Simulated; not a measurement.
```
CELL_PARAMETERS angstrom
5.14898 0.00000 0.00000
0.00000 5.14898 0.00000
0.00000 0.00000 2.79483
ATOMIC_POSITIONS crystal
Ge 0.00000 0.00000 0.50000
Ge 0.50000 0.50000 0.00000
Ge 0.50000 0.00000 0.25000
Ge 0.00000 0.50000 0.75000
```

Space group I4₁/amd; a cell that goes back to a database of computed crystals (as listed there, or changed since), not necessarily the ambient phase.

These are results of Kohn-Sham DFT of a periodic cell, HSE06, built-in PAW, not measurements.

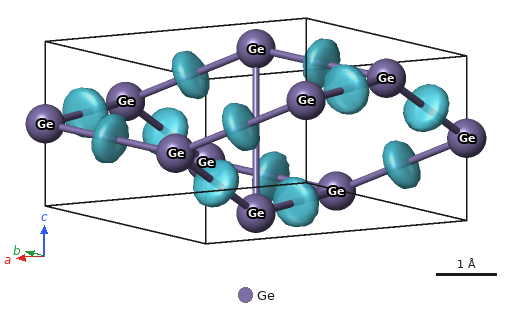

Ge. Isosurface of the ELF at 0.6 (cyan), seen at an oblique angle. Only the valence region is drawn (cores and ρ < 0.01 e/Å³ removed). Sticks mark near contacts.

In a PAW calculation such maps are meaningful between the atoms, not at the nuclei.

### Describe the localisation domains.

The ELF exceeds this value in eight regions between bonded Ge–Ge atoms, counted in one cell of 4 atoms. Regions shared between cells count once. Along the contacts the grid gives the following. Ge–Ge (2.67 Å): the ELF peaks at about 0.65 between the atoms. Ge–Ge (2.79 Å): the ELF reaches about 0.55 near the midpoint.

### Does the calculation give a band gap?

It is metallic or semimetallic at this level of theory: no gap opens.

The HSE06 band structure behind this (2 atoms in its input) took 8.5 min on 2 threads of Intel Xeon at 2.5 GHz (Skylake/Cascade Lake), with a peak memory of 1.1 GiB. The command was `dft run input.yaml --threads 2 --pin off --max-ram 5632MiB --backend cpu --events-out ev --progress --plain --runs-dir out`. The host was shared, so the time is rough. The program was a development build.
